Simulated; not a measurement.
# SiO2: energy landscapes

The task, for SiO2: compute the harmonic modes and trace the energy along mode 4.

Computed with an electronic-structure code (DFT LDA, scalar-relativistic, plane waves, PAW, unless a step's input says otherwise).

1 further run of the same task is left out (set aside as unsound or not needed).

**1. The structure to begin with**

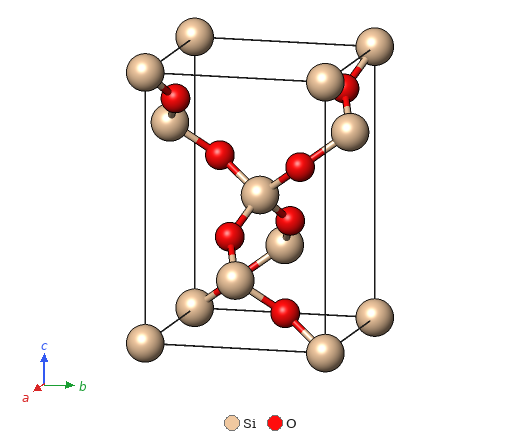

The starting structure, seen slightly off an axis (silicon light orange, oxygen red). Atoms on the faces are drawn again on the opposite ones. The cell drawn here is the conventional one.

As a file:

```cif
data_structure
_symmetry_space_group_name_H-M 'I-42d'
_symmetry_Int_Tables_number 122
_cell_length_a 4.9250
_cell_length_b 4.9250
_cell_length_c 7.2873
_cell_angle_alpha 90.000
_cell_angle_beta 90.000
_cell_angle_gamma 90.000
_cell_volume 176.76
loop_
_atom_site_label
_atom_site_type_symbol
_atom_site_symmetry_multiplicity
_atom_site_Wyckoff_symbol
_atom_site_fract_x
_atom_site_fract_y
_atom_site_fract_z
_atom_site_occupancy
Si1 Si 4 a 0.00000 0.00000 0.00000 1
O1 O 8 d 0.25000 0.59928 0.37500 1
```

It is the result of an earlier relaxation at this level (volume 14.73 Å³/atom; gap on the mesh: 5.76 eV).

**2. The reference: the undisturbed cell on the scan's mesh**

input.yaml

```yaml
crystal:
  lattice:
    - [-2.4624993918, 2.4624993918, 3.6436694681]
    - [2.4624993918, -2.4624993918, 3.6436694681]
    - [2.4624993918, 2.4624993918, -3.6436694681]
  atoms:
    - { symbol: Si, position: [0.0, 0.0, 0.0] }
    - { symbol: Si, position: [0.75, 0.25, 0.5] }
    - { symbol: O, position: [0.9742770127, 0.625, 0.8492770127] }
    - { symbol: O, position: [0.375, 0.2242770127, 0.3492770127] }
    - { symbol: O, position: [0.7757229873, 0.125, 0.1507229873] }
    - { symbol: O, position: [0.875, 0.0257229873, 0.6507229873] }
basis:
  ecutwfc: 420
kpoints:
  mp_grid: { grid: [8, 8, 8] }
hamiltonian:
  xc: lda
scf:
  occupations: { method: gaussian, width: 0.05 }
output:
  forces: true
  stress: true
  eigenvalues: true
```

Run with:

```sh
$ dft run input.yaml --threads 2 --pin off --max-ram 5120MiB --backend cpu --events-out ev --progress --plain --runs-dir out
```

Output (excerpt; [...] marks lines left out):

```text
Warning: RAYON_NUM_THREADS=2 ignored (pool sized by the plan → 2); use --threads N
[...]
Pseudopotentials: kind: paw
Pseudopotential: Si, paw, valence charge 4, recommended cutoff 420 eV (normal), Si.paw
Pseudopotential: O, paw, valence charge 6, recommended cutoff 420 eV (normal), O.paw
Functional definition: SPW92
[...]
Crystal: 6 atoms, lattice volume = 88.379 Å³
Basis set: ecut = 420 eV, 1737 PW (Γ)
Bands: 22, of which v1, the nominal top of the filled ones, is band 16 counted from 1 (15 counted from 0)
Symmetry: 8 space group operations
Space group: I-42d (ITA 122), of the structure as read, at distance tolerance 4.5e-5 Å
k-points: 59 of 512 (time reversal used)
[...]
SCF iter   1: F=—  HF=-3445.404001 eV  |F-HF|=—  |Δ(HF+E_count)|=         —  Δρ=1.16e-2  dr2=1.05e-1  ethr=1.77e-3  ⟨swp⟩=6.8  Hψ=7751  notcnv=0  defer=3
[...]
SCF iter   6: F=-3445.373648 eV  HF=-3445.373648 eV  |F-HF|=1.77e-9  |Δ(HF+E_count)|=   1.91e-9  Δρ=2.84e-6  dr2=3.33e-9  ethr=3.13e-10  ⟨swp⟩=8.4  Hψ=5682  notcnv=0
[...]
SCF converged after 6 iterations
Free energy (F): -3445.373648 eV
[...]
E sigma→0 (E₀):  -3445.373648 eV
Fermi energy:    3.439888 eV
[...]
--- Forces (eV/Å), atoms counted from 1 ---
  atom   1  Si     0.00000000    -0.00000000     0.00000000
  atom   2  Si     0.00000000     0.00000000    -0.00000000
  atom   3  O     -0.00000000    -0.00016979    -0.00000000
  atom   4  O     -0.00016979     0.00000000    -0.00000000
  atom   5  O     -0.00000000     0.00016979     0.00000000
  atom   6  O      0.00016979     0.00000000    -0.00000000
[...]
--- Stress (GPa, compression-positive) ---
        0.012564       0.000000       0.000000
        0.000000       0.012564       0.000000
        0.000000       0.000000      -0.027404
  P = ⅓ Tr σ = -0.0008 GPa (-0.008 kbar)
--- Band table (eV; the first three rows and the last of 59) ---
  k-point 0: bands = ["-18.4481", "-16.2625", "-16.2625", "-16.1992", "-8.6890", "-5.0107", "-5.0107", "-4.7321", "-2.0295", "-1.5876", "-1.0566", "-1.0566", "-0.9983", "-0.1535", "0.5573", "0.5573", "6.3221", "9.1921", "11.1535", "11.1535", "11.2587"]
[...]
```

Run time: 8.9 s. Hardware: 2 threads of Intel Xeon at 2.50GHz (Skylake/Cascade Lake), shared host; peak memory 0.38 GiB.

Reference values: F = -3445.3736 eV; pressure 0.00 GPa; largest force 0.000 eV/Å; gap on the mesh 5.76 eV.

**3. Harmonic modes of this cell**

Edit input.yaml of step 2 so:

```diff
@@ -21,4 +21,8 @@
 output:
-  forces: true
-  stress: true
   eigenvalues: true
+phonons:
+  method: fd
+  supercell: [1, 1, 1]
+  amplitude: 0.02
+  eigenvectors: true
+  dielectric: false
```

Run with:

```sh
$ dft run input.yaml --threads 2 --pin off --max-ram 5120MiB --backend cpu --events-out ev --progress --plain --runs-dir out
```

Output (excerpt; [...] marks lines left out):

```text
Warning: RAYON_NUM_THREADS=2 ignored (pool sized by the plan → 2); use --threads N
[...]
Pseudopotentials: kind: paw
Pseudopotential: Si, paw, valence charge 4, recommended cutoff 420 eV (normal), Si.paw
Pseudopotential: O, paw, valence charge 6, recommended cutoff 420 eV (normal), O.paw
Functional definition: SPW92
[...]
Crystal: 6 atoms, lattice volume = 88.379 Å³
Basis set: ecut = 420 eV, 1737 PW (Γ)
Bands: 22, of which v1, the nominal top of the filled ones, is band 16 counted from 1 (15 counted from 0)
Symmetry: 8 space group operations
k-points: 59 of 512 (time reversal used)
[...]
SCF iter   1: F=—  HF=-3445.404001 eV  |F-HF|=—  |Δ(HF+E_count)|=         —  Δρ=1.16e-2  dr2=1.05e-1  ethr=1.77e-3  ⟨swp⟩=6.8  Hψ=7751  notcnv=0  defer=3
[...]
Symmetry: 1 space group operations
[...]
  atom   6  O      0.00021123    -0.00000000    -0.00000000
[...]
--- Band table (eV; the first three rows and the last of 59) ---
[... band rows left out ...]
[...]
--- Phonons: 5 displaced members + reference (amplitude 0.02 Å, Σ member SCF iterations 41) ---
  symmetry images taken by loose's conditions (phonons.symmetry_images: auto; settled by the asymmetry read); asymmetry of the core-correction force 5.2e-7 eV/Å at the most on a site, 2.5e-6 eV/Å summed over every site of the supercell
  ASR residual: 1.258e-2 → 0.000e0 eV/Å²; symmetrization residual: 2.821e-2 eV/Å²
  largest component of a force at the reference: 2.1e-4 eV/Å
  ASR residual per site (eV/Å²): 1.26e-2 1.26e-2 2.97e-3 2.97e-3 2.97e-3 2.97e-3
  Γ frequencies (cm⁻¹): 0.00 0.00 0.00 135.27 135.27 332.99 357.52 415.00 425.82 447.20 447.20 766.73 781.30 781.30 1079.27 1089.18 1089.18 1120.23
  density of states and harmonic sums: on the 15×15×18 q-mesh, interpolated from the force constants of a 1×1×1 supercell (no non-analytic term)
  largest difference from the sums on the solved wave vectors: F 2.74e-1 eV, S 5.33e-4 and C_V 2.58e-4 eV/K
[...]
```

Run time: 3.2 min. Hardware: 2 threads of Intel Xeon at 2.50GHz (Skylake/Cascade Lake), shared host; peak memory 0.71 GiB.

Wavenumbers in cm⁻¹, from the file of eigenvectors (i: imaginary; no LO–TO term): 1: 0, 2: 0, 3: 0, 4: 135, 5: 135, 6: 333, 7: 358, 8: 415, 9: 426, 10: 447, 11: 447, 12: 767, 13: 781, 14: 781, 15: 1079, 16: 1089, 17: 1089, 18: 1120. Three modes near zero are the rigid translations.

**4. Next: freezing in a mode**

Mode 4 of the phonon run on this cell, counted from the lowest, is frozen in: each atom moves by x times its row below, so x is the largest displacement.

```
atom      ux      uy      uz
 Si1  -0.127  -0.006   0.000
 Si2   0.054   0.115   0.000
  O3   0.372   0.458  -0.520
  O4  -0.308  -0.554   0.774
  O5   0.372   0.458   0.520
  O6  -0.308  -0.554  -0.774
```

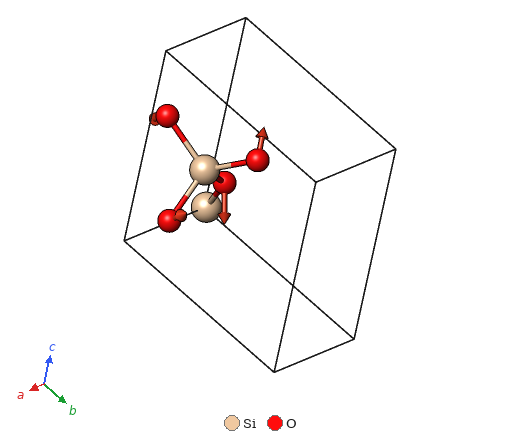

The mode's pattern as arrows, enlarged. Each atom of the cell is drawn once.

**5. Point x = -0.200 Å**

input.yaml

```yaml
crystal:
  lattice:
    - [-2.4624993918, 2.4624993918, 3.6436694681]
    - [2.4624993918, -2.4624993918, 3.6436694681]
    - [2.4624993918, 2.4624993918, -3.6436694681]
  atoms:
    - { symbol: Si, position: [0.0002487111, 0.0051414673, 0.0053901784] }
    - { symbol: Si, position: [0.7453345317, 0.2478251555, 0.4931596871] }
    - { symbol: O, position: [0.9699404003, 0.6241672508, 0.8155757291] }
    - { symbol: O, position: [0.3762398108, 0.2155324858, 0.3842510954] }
    - { symbol: O, position: [0.7428544529, 0.0956353288, 0.1170217037] }
    - { symbol: O, position: [0.9187186096, 0.0594572592, 0.68569707] }
basis:
  ecutwfc: 420
kpoints:
  mp_grid: { grid: [8, 8, 8] }
hamiltonian:
  xc: lda
scf:
  occupations: { method: gaussian, width: 0.05 }
output:
  forces: true
  stress: true
  eigenvalues: true
```

Run with:

```sh
$ dft run input.yaml --threads 2 --pin off --max-ram 5120MiB --backend cpu --events-out ev --progress --plain --runs-dir out
```

Output (excerpt; [...] marks lines left out):

```text
Warning: RAYON_NUM_THREADS=2 ignored (pool sized by the plan → 2); use --threads N
[...]
Pseudopotentials: kind: paw
Pseudopotential: Si, paw, valence charge 4, recommended cutoff 420 eV (normal), Si.paw
Pseudopotential: O, paw, valence charge 6, recommended cutoff 420 eV (normal), O.paw
Functional definition: SPW92
[...]
Crystal: 6 atoms, lattice volume = 88.379 Å³
Basis set: ecut = 420 eV, 1737 PW (Γ)
Bands: 22, of which v1, the nominal top of the filled ones, is band 16 counted from 1 (15 counted from 0)
Symmetry: 1 space group operations
Space group: P1 (ITA 1), of the structure as read, at distance tolerance 4.5e-5 Å
k-points: 260 of 512 (time reversal used)
[...]
SCF iter   1: F=—  HF=-3445.319715 eV  |F-HF|=—  |Δ(HF+E_count)|=         —  Δρ=1.17e-2  dr2=1.09e-1  ethr=1.77e-3  ⟨swp⟩=6.9  Hψ=34307  notcnv=0  defer=13
[...]
SCF iter   7: F=-3445.288473 eV  HF=-3445.288473 eV  |F-HF|=7.61e-10  |Δ(HF+E_count)|=   1.08e-9  Δρ=2.51e-6  dr2=2.51e-9  ethr=3.13e-10  ⟨swp⟩=8.0  Hψ=23923  notcnv=0
[...]
SCF converged after 7 iterations
Free energy (F): -3445.288473 eV
[...]
E sigma→0 (E₀):  -3445.288473 eV
Fermi energy:    3.508141 eV
[...]
--- Forces (eV/Å), atoms counted from 1 ---
  atom   1  Si    -0.09098605    -0.00299000     0.04437140
  atom   2  Si     0.04366671     0.11729558    -0.24733766
  atom   3  O      0.12741608    -0.09993683    -0.08619367
  atom   4  O     -0.35997121    -0.15985037     0.28856332
  atom   5  O      0.09009260     0.33767475     0.19051870
  atom   6  O      0.18977856    -0.19219733    -0.18992362
[...]
--- Stress (GPa, compression-positive) ---
       -1.985503      -0.264099       3.205178
       -0.264099      -3.120899      -2.103048
        3.205178      -2.103048      -2.498571
  P = ⅓ Tr σ = -2.5350 GPa (-25.350 kbar)
--- Band table (eV; the first three rows and the last of 260) ---
[... band rows left out ...]
[...]
```

Run time: 42 s. Hardware: 2 threads of Intel Xeon at 2.50GHz (Skylake/Cascade Lake), shared host; peak memory 0.66 GiB.

**6. At x = 0.150 Å**

input.yaml

```yaml
crystal:
  lattice:
    - [-2.4624993918, 2.4624993918, 3.6436694681]
    - [2.4624993918, -2.4624993918, 3.6436694681]
    - [2.4624993918, 2.4624993918, -3.6436694681]
  atoms:
    - { symbol: Si, position: [-0.0001865333, -0.0038561005, -0.0040426338] }
    - { symbol: Si, position: [0.7534991012, 0.2516311334, 0.5051302346] }
    - { symbol: O, position: [0.977529472, 0.6256245619, 0.8745529754] }
    - { symbol: O, position: [0.3740701419, 0.2308354079, 0.3230464507] }
    - { symbol: O, position: [0.8003743881, 0.1470235034, 0.17599895] }
    - { symbol: O, position: [0.8422110428, 0.0004222834, 0.6244924253] }
basis:
  ecutwfc: 420
kpoints:
  mp_grid: { grid: [8, 8, 8] }
hamiltonian:
  xc: lda
scf:
  occupations: { method: gaussian, width: 0.05 }
output:
  forces: true
  stress: true
  eigenvalues: true
```

Run with:

```sh
$ dft run input.yaml --threads 2 --pin off --max-ram 5120MiB --backend cpu --events-out ev --progress --plain --runs-dir out
```

Output (excerpt; [...] marks lines left out):

```text
Warning: RAYON_NUM_THREADS=2 ignored (pool sized by the plan → 2); use --threads N
[...]
Pseudopotentials: kind: paw
Pseudopotential: Si, paw, valence charge 4, recommended cutoff 420 eV (normal), Si.paw
Pseudopotential: O, paw, valence charge 6, recommended cutoff 420 eV (normal), O.paw
Functional definition: SPW92
[...]
Crystal: 6 atoms, lattice volume = 88.379 Å³
Basis set: ecut = 420 eV, 1737 PW (Γ)
Bands: 22, of which v1, the nominal top of the filled ones, is band 16 counted from 1 (15 counted from 0)
Symmetry: 1 space group operations
Space group: P1 (ITA 1), of the structure as read, at distance tolerance 4.5e-5 Å
k-points: 260 of 512 (time reversal used)
[...]
SCF iter   1: F=—  HF=-3445.359799 eV  |F-HF|=—  |Δ(HF+E_count)|=         —  Δρ=1.17e-2  dr2=1.08e-1  ethr=1.77e-3  ⟨swp⟩=6.9  Hψ=34486  notcnv=0  defer=18
[...]
SCF iter   7: F=-3445.328902 eV  HF=-3445.328902 eV  |F-HF|=9.11e-10  |Δ(HF+E_count)|=   2.39e-8  Δρ=3.23e-6  dr2=3.63e-9  ethr=3.13e-10  ⟨swp⟩=8.2  Hψ=23913  notcnv=0
[...]
SCF converged after 7 iterations
Free energy (F): -3445.328902 eV
[...]
E sigma→0 (E₀):  -3445.328902 eV
Fermi energy:    3.485788 eV
[...]
--- Forces (eV/Å), atoms counted from 1 ---
  atom   1  Si     0.05548892     0.00250788     0.02567761
  atom   2  Si    -0.02617899    -0.06551726    -0.14503797
  atom   3  O     -0.06157688    -0.20781489     0.12635869
  atom   4  O     -0.09998795     0.12456634    -0.12807267
  atom   5  O     -0.08368644     0.04218586    -0.06574480
  atom   6  O      0.21593580     0.10407806     0.18681518
[...]
--- Stress (GPa, compression-positive) ---
       -1.125111      -0.143426      -2.410263
       -0.143426      -1.779869       1.597163
       -2.410263       1.597163      -1.435924
  P = ⅓ Tr σ = -1.4470 GPa (-14.470 kbar)
--- Band table (eV; the first three rows and the last of 260) ---
[... band rows left out ...]
[...]
```

Wall time 43 s (2 threads of Intel Xeon at 2.50GHz (Skylake/Cascade Lake), shared host); peak memory 0.65 GiB.

**7. Point x = -0.100 Å**

input.yaml

```yaml
crystal:
  lattice:
    - [-2.4624993918, 2.4624993918, 3.6436694681]
    - [2.4624993918, -2.4624993918, 3.6436694681]
    - [2.4624993918, 2.4624993918, -3.6436694681]
  atoms:
    - { symbol: Si, position: [0.0001243556, 0.0025707337, 0.0026950892] }
    - { symbol: Si, position: [0.7476672658, 0.2489125777, 0.4965798436] }
    - { symbol: O, position: [0.9721087065, 0.6245836254, 0.8324263709] }
    - { symbol: O, position: [0.3756199054, 0.2199047492, 0.366764054] }
    - { symbol: O, position: [0.7592887201, 0.1103176644, 0.1338723455] }
    - { symbol: O, position: [0.8968593048, 0.0425901232, 0.6682100286] }
basis:
  ecutwfc: 420
kpoints:
  mp_grid: { grid: [8, 8, 8] }
hamiltonian:
  xc: lda
scf:
  occupations: { method: gaussian, width: 0.05 }
output:
  forces: true
  stress: true
  eigenvalues: true
  write_density: true
  write_potential: true
  elf: true
  volumetric_format: npy
```

Run with:

```sh
$ dft run input.yaml --threads 2 --pin off --max-ram 5120MiB --backend cpu --events-out ev --progress --plain --runs-dir out
```

Output:

```text
Warning: RAYON_NUM_THREADS=2 ignored (pool sized by the plan → 2); use --threads N
Engine: dft, x86_64-unknown-linux-gnu
Pseudopotentials: kind: paw
Pseudopotential: Si, paw, valence charge 4, recommended cutoff 420 eV (normal), Si.paw
Pseudopotential: O, paw, valence charge 6, recommended cutoff 420 eV (normal), O.paw
Functional definition: SPW92
  exchange = slater_x
  correlation = pw_c
Crystal: 6 atoms, lattice volume = 88.379 Å³
Basis set: ecut = 420 eV, 1737 PW (Γ)
Bands: 22, of which v1, the nominal top of the filled ones, is band 16 counted from 1 (15 counted from 0)
Symmetry: 1 space group operations
Space group: P1 (ITA 1), of the structure as read, at distance tolerance 4.5e-5 Å
k-points: 260 of 512 (time reversal used)
Non-local potential: Si, projectors of the file, l = 0: 2, l = 1: 2, l = 2: 2
Non-local potential: O, projectors of the file, l = 0: 2, l = 1: 2, l = 2: 1
PAW form: soft (Blöchl's): semilocal exchange-correlation on the pseudo side does not see the compensation charge
PAW frozen core: Si, regenerated for the run's functional, and the local potential with it (the file was generated under x = pbe(κ = 0.804, μ = 0.2195149727645171), c = pbe(β = 0.06672455060314922))
PAW frozen core: O, regenerated for the run's functional, and the local potential with it (the file was generated under x = pbe(κ = 0.804, μ = 0.2195149727645171), c = pbe(β = 0.06672455060314922))
PAW one-centre angular grid: Si, 110 points (default); XC on 64 Gauss nodes
PAW one-centre angular grid: O, 110 points (default); XC on 64 Gauss nodes
Initial density: superposition of atomic densities (neutral atoms: chi_scale 0, normalization atom), corrected by the library's trained network
Initial wavefunctions: pseudopotential atomic-orbital guess
Functional: x = slater, c = lda
SCF iter   1: F=—  HF=-3445.385448 eV  |F-HF|=—  |Δ(HF+E_count)|=         —  Δρ=1.16e-2  dr2=1.07e-1  ethr=1.77e-3  ⟨swp⟩=6.8  Hψ=34521  notcnv=0  defer=19
preconditioner: auto → none  [insulator: Δε(μ)=5.509 eV  Ē_g=16.312 eV  σ=0.050 eV  W_gap=1.00  n_scr=14 (ndim 8)  ℏωp=22.3 eV  f_vac=0.245  D(μ)=0.00/eV (n_scr^D=0)  ε∞_Penn≈2.9]
SCF iter   2: F=—  HF=-3445.359527 eV  |F-HF|=—  |Δ(HF+E_count)|=   2.59e-2  Δρ=5.62e-3  dr2=1.31e-2  ethr=3.33e-4  ⟨swp⟩=2.0  Hψ=11953  notcnv=0  defer=428
SCF iter   3: F=—  HF=-3445.355033 eV  |F-HF|=—  |Δ(HF+E_count)|=   4.49e-3  Δρ=1.38e-3  dr2=6.23e-4  ethr=4.08e-5  ⟨swp⟩=2.0  Hψ=9516  notcnv=0  defer=428
SCF iter   4: F=—  HF=-3445.354791 eV  |F-HF|=—  |Δ(HF+E_count)|=   2.42e-4  Δρ=9.76e-5  dr2=6.30e-6  ethr=1.95e-6  ⟨swp⟩=2.0  Hψ=9452  notcnv=0  defer=428
SCF iter   5: F=—  HF=-3445.354790 eV  |F-HF|=—  |Δ(HF+E_count)|=   1.29e-6  Δρ=3.92e-5  dr2=7.89e-7  ethr=1.97e-8  ⟨swp⟩=2.0  Hψ=8361  notcnv=0  defer=428
SCF iter   6: F=—  HF=-3445.354790 eV  |F-HF|=—  |Δ(HF+E_count)|=   7.08e-8  Δρ=2.27e-5  dr2=3.28e-7  ethr=3.13e-10  ⟨swp⟩=14.9  Hψ=46705  notcnv=0
SCF iter   7: F=-3445.354790 eV  HF=-3445.354790 eV  |F-HF|=1.13e-8  |Δ(HF+E_count)|=   7.94e-8  Δρ=5.14e-6  dr2=1.47e-8  ethr=3.13e-10  ⟨swp⟩=7.0  Hψ=38484  notcnv=0
SCF 1 converged in 7 iterations: F = -3445.354790 eV  dr2 = 1.47e-8
SCF converged after 7 iterations
Free energy (F): -3445.354790 eV
Harris-Foulkes:  -3445.354790 eV  (|F-HF|=1.13e-8)
Internal energy: -3445.354790 eV  (E = F + TS)
E sigma→0 (E₀):  -3445.354790 eV
Fermi energy:    3.460777 eV
--- Per-component energies (eV) ---
  E_band       = -194.153971
  E_kinetic    = 800.987288
  E_local      = -2323.768839  (includes V_loc(G=0)·N_el)
  E_nonlocal   = 251.120939
  E_hartree    = 853.125439
  E_xc         = -401.409426
  E_vxc        = -469.723852  (∫ρ·V_xc dr)
  E_paw        = -1566.112796  (= ΣΔE_a)
  E_vpaw       = -159.031614  (= ΣTr[D̂ρ^β])
  E_aug_tail   = 0.010648  (compensation charges beyond the density's cutoff)
  E_ewald      = -1059.864391
  E_core_change = 0.556347  (= ΣΔE_core)
  E_smearing   = -0.000000  (= −TS)
  E_closure    = 0.000000  (closes the sum)
  Σ components = -3445.354790   (vs F -3445.354790, Δ=0.00e0)
--- Forces (eV/Å), atoms counted from 1 ---
  atom   1  Si    -0.03067764    -0.00179391     0.01166162
  atom   2  Si     0.01414900     0.03234162    -0.06642453
  atom   3  O      0.04911217    -0.00411319    -0.04648100
  atom   4  O     -0.10713186    -0.06249050     0.10769782
  atom   5  O      0.03892902     0.10838853     0.07405020
  atom   6  O      0.03563264    -0.07234822    -0.08050797
  max |Σ_I F_I| component: 1.57e-5 eV/Å
--- Stress (GPa, compression-positive) ---
       -0.497451      -0.062023       1.609540
       -0.062023      -0.793884      -1.074504
        1.609540      -1.074504      -0.659542
  P = ⅓ Tr σ = -0.6503 GPa (-6.503 kbar)
--- Band table (eV; the first three rows and the last of 260) ---
  k-point 0: bands = ["-18.4262", "-16.2645", "-16.2457", "-16.1683", "-8.6572", "-4.9975", "-4.9807", "-4.7068", "-2.0098", "-1.5788", "-1.0510", "-1.0380", "-0.9657", "-0.2351", "0.5462", "0.6272", "6.2942", "9.2279", "11.1048", "11.1187", "11.2269", "12.1616"]
  k-point 1: bands = ["-18.3599", "-16.3621", "-16.2649", "-16.1760", "-8.4936", "-5.1373", "-4.8978", "-4.6185", "-2.0579", "-1.5225", "-1.2343", "-1.0701", "-1.0144", "-0.1853", "0.4573", "0.6172", "6.6307", "9.4223", "10.5663", "10.9987", "11.6840", "12.0575"]
  k-point 2: bands = ["-18.1667", "-16.6560", "-16.2810", "-16.1951", "-8.0440", "-5.4833", "-4.6865", "-4.4488", "-2.1793", "-1.6208", "-1.4168", "-1.2215", "-1.0125", "-0.1192", "0.2967", "0.5352", "7.4972", "9.8771", "10.2363", "10.6602", "11.7538", "12.0200"]
  k-point 259: bands = ["-17.4760", "-17.4618", "-16.2911", "-16.2801", "-6.5013", "-6.4812", "-4.3884", "-4.3748", "-1.9924", "-1.9903", "-1.5458", "-1.5411", "-0.9232", "-0.9193", "0.2512", "0.2569", "9.2727", "9.2860", "10.5221", "10.5562", "12.1709", "12.2079"]
```

Run time: 57 s. Hardware: 2 threads of Intel Xeon at 2.50GHz (Skylake/Cascade Lake), shared host; peak memory 0.67 GiB.

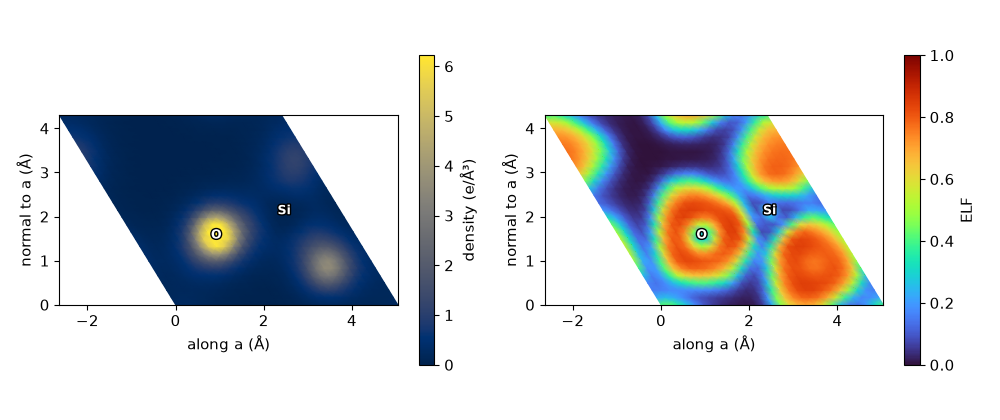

Density (left) and ELF (right) in a lattice plane of the grid's cell (edges 5.04 and 5.04 Å, at 0.220 of the third edge), which holds Si and O. Only atoms in the plane are labelled; the density scale stops at 6.22 e/Å³. Both are smooth fields of the valence electrons: close to the nuclei they are not physical.

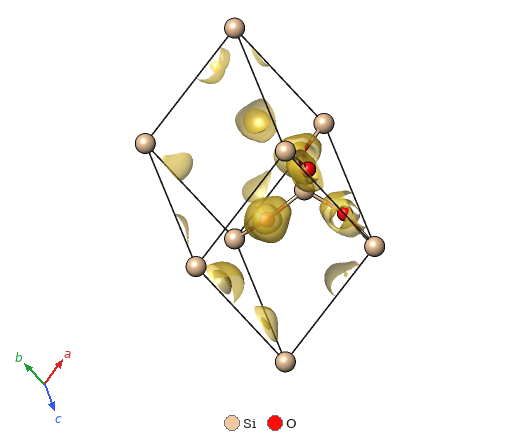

Surface of ELF = 0.80, drawn in one cell.

Outside the cores ELF peaks at 0.86 beside O, off the lines to its neighbours, 0.6 Å from O; 0.86 in the shell around O, 0.6 Å from O; 0.86 on the O–Si line, 0.7 Å from O.

[end of part 1 of 2]
